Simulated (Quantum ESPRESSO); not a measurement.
# Electronic-structure run, with input and output: MoS2 (part 4 of 4)

The same run, continued: MoS2 (P6₃/mmc, 6 atoms in the cell); Kohn-Sham DFT of a periodic cell, r2SCAN, SG15 PBE 1.2, no spin polarisation (Quantum ESPRESSO 7.5); cutoff 952.4 eV, 8×8×3 k-mesh, fermi-dirac of 0.05 eV. The structure derives from an entry of the Crystallography Open Database.

Geometry of the input (Å; fractional positions):
```
3.1690  0.0000  0.0000
-1.5845  2.7444  0.0000
0.0000  0.0000  12.3240
Mo 0.6667  0.3333  0.7500
Mo 0.3333  0.6667  0.2500
S  0.6667  0.3333  0.3770
S  0.3333  0.6667  0.8770
S  0.6667  0.3333  0.1230
S  0.3333  0.6667  0.6230
```

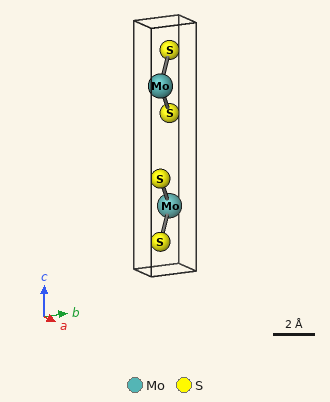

Fig. 1: The input geometry (ball-and-stick view of the cell of the calculation, seen slightly off an axis). An atom can appear more than once, as a periodic image.

### What the program printed, continued
```
          k =-0.6679 0.0000 0.0000 (  7176 PWs)   bands (ev):

   -53.1013 -53.1012 -26.4036 -26.4035 -26.2431 -26.2430 -26.2086 -26.2085
    -2.9079  -2.7733  -2.6903  -2.5487   4.5989   4.8508   4.9060   5.0470
     6.2812   6.3006   6.3195   6.9742   7.0022   7.2352   8.2026   8.5629
     9.5670   9.6581  12.2134  12.7266  13.0804  13.1287  13.3752  13.9277
    14.7640  15.4690  18.0498  18.0586

          k =-0.6679 0.0000 0.1145 (  7157 PWs)   bands (ev):

   -53.1013 -53.1012 -26.4036 -26.4035 -26.2431 -26.2430 -26.2086 -26.2085
    -2.8860  -2.8275  -2.6343  -2.5723   4.6549   4.7741   4.9555   5.0180
     6.1210   6.1801   6.6623   6.9224   7.0802   7.1875   8.2552   8.4449
     9.5921   9.6375  12.3377  12.5923  13.0976  13.1194  13.5020  13.7803
    14.9301  15.2741  18.1817  18.1963

          k =-0.6679 0.0000-0.1145 (  7157 PWs)   bands (ev):

   -53.1013 -53.1012 -26.4036 -26.4035 -26.2431 -26.2430 -26.2086 -26.2085
    -2.8860  -2.8275  -2.6343  -2.5723   4.6549   4.7741   4.9555   5.0180
     6.1210   6.1801   6.6623   6.9224   7.0802   7.1875   8.2552   8.4449
     9.5921   9.6375  12.3377  12.5923  13.0976  13.1194  13.5020  13.7803
    14.9301  15.2741  18.1817  18.1963

          k =-0.6679 0.1928 0.0000 (  7162 PWs)   bands (ev):

   -53.1013 -53.1012 -26.4470 -26.4469 -26.2086 -26.2085 -26.1982 -26.1981
    -2.8881  -2.7652  -2.6918  -2.5697   4.2070   4.4985   4.9710   5.0428
     5.6768   6.3061   6.5812   6.9024   7.9631   8.0472   8.2096   8.4029
     9.5517   9.7037  12.4379  12.7062  13.0223  13.3124  13.6716  14.3099
    14.4900  15.2250  17.0542  17.5692

          k =-0.6679 0.1928 0.1145 (  7170 PWs)   bands (ev):

   -53.1013 -53.1012 -26.4470 -26.4469 -26.2086 -26.2085 -26.1982 -26.1981
    -2.8679  -2.8143  -2.6428  -2.5897   4.2726   4.4181   4.9771   5.0085
     5.8160   6.0950   6.7463   6.8831   7.9938   8.0588   8.2009   8.3128
     9.5982   9.6722  12.5065  12.6410  13.0650  13.1902  13.8884  14.2140
    14.5933  14.9733  17.2914  17.5970

          k =-0.6679 0.1928-0.1145 (  7170 PWs)   bands (ev):

   -53.1013 -53.1012 -26.4470 -26.4469 -26.2086 -26.2085 -26.1982 -26.1981
    -2.8679  -2.8143  -2.6428  -2.5897   4.2726   4.4181   4.9771   5.0085
     5.8159   6.0950   6.7464   6.8831   7.9939   8.0588   8.2009   8.3129
     9.5982   9.6722  12.5065  12.6410  13.0651  13.1901  13.8884  14.2140
    14.5933  14.9733  17.2914  17.5970

          k =-0.6679-1.1569 0.0000 (  7162 PWs)   bands (ev):

   -53.1013 -53.1012 -26.4785 -26.4784 -26.2085 -26.2084 -26.1653 -26.1652
    -2.8672  -2.7577  -2.6917  -2.5923   3.8954   4.2070   4.9406   5.1755
     5.5099   6.1951   6.7702   6.8548   7.9676   8.2071   8.9675   9.1716
     9.3889   9.5208  12.5941  12.6409  12.9939  13.2512  13.9999  14.5103
    14.9252  14.9502  16.5520  16.8464

          k =-0.6679-1.1569 0.1145 (  7168 PWs)   bands (ev):

   -53.1013 -53.1012 -26.4785 -26.4784 -26.2085 -26.2084 -26.1653 -26.1652
    -2.8488  -2.8006  -2.6512  -2.6081   3.9655   4.1210   4.9612   5.0475
     5.7612   6.0727   6.7903   6.8325   8.0156   8.1335   9.0187   9.1207
     9.4294   9.4939  12.6041  12.6273  13.0658  13.1942  14.1706  14.6082
    14.6189  14.8383  16.7124  16.9648

     the Fermi energy is    11.3553 ev

!    total energy              =    -356.58052597 Ry
     estimated scf accuracy    <          5.1E-09 Ry
     smearing contrib. (-TS)   =      -0.00000006 Ry
     internal energy E=F+TS    =    -356.58052590 Ry

     The total energy is F=E-TS. E is the sum of the following terms:
     one-electron contribution =    -176.06150081 Ry
     hartree contribution      =     108.72838161 Ry
     xc contribution           =     -49.55241894 Ry
     ewald contribution        =    -239.69498775 Ry

     convergence has been achieved in  13 iterations

     Forces acting on atoms (cartesian axes, Ry/au):

     atom    1 type  1   force =     0.00000001   -0.00000004    0.00029214
     atom    2 type  1   force =     0.00000014   -0.00000005   -0.00028363
     atom    3 type  2   force =    -0.00000002   -0.00000007   -0.00895764
     atom    4 type  2   force =    -0.00000013    0.00000007   -0.00884992
     atom    5 type  2   force =    -0.00000008    0.00000011    0.00884588
     atom    6 type  2   force =     0.00000008   -0.00000003    0.00895317

     Total force =     0.017808     Total SCF correction =     0.000202

     Computing stress (Cartesian axis) and pressure

          total   stress  (Ry/bohr**3)                   (kbar)     P=        6.29
   0.00006320   0.00000000  -0.00000000            9.30        0.00       -0.00
   0.00000000   0.00006320   0.00000000            0.00        9.30        0.00
  -0.00000000   0.00000000   0.00000196           -0.00        0.00        0.29

=------------------------------------------------------------------------------=
   JOB DONE.
=------------------------------------------------------------------------------=
```

### Summary

- outcome: converged
- space group (tolerance 0.01 Å): P6₃/mmc (194)
- electrons treated: 52
- free energy: −4851.5252 eV
- Fermi energy: 11.355 eV
- gap on the k-point mesh: 1.10 eV
- gap on the band path: 1.00 eV
- pressure: 0.63 GPa
- largest force (length of the vector): 0.230 eV/Å
- hardware: 4 threads of Arm Neoverse V1, 24 GiB of memory available, shared host
- wall time: 8.7 min (CPU time 35 min)
- peak memory: 0.92 GiB

### Notes

Further notes kept with the run: potentials made for another functional. Notes on the run: eigenvalues not converged. Points of doubt noted for this run: potentials made for another functional.
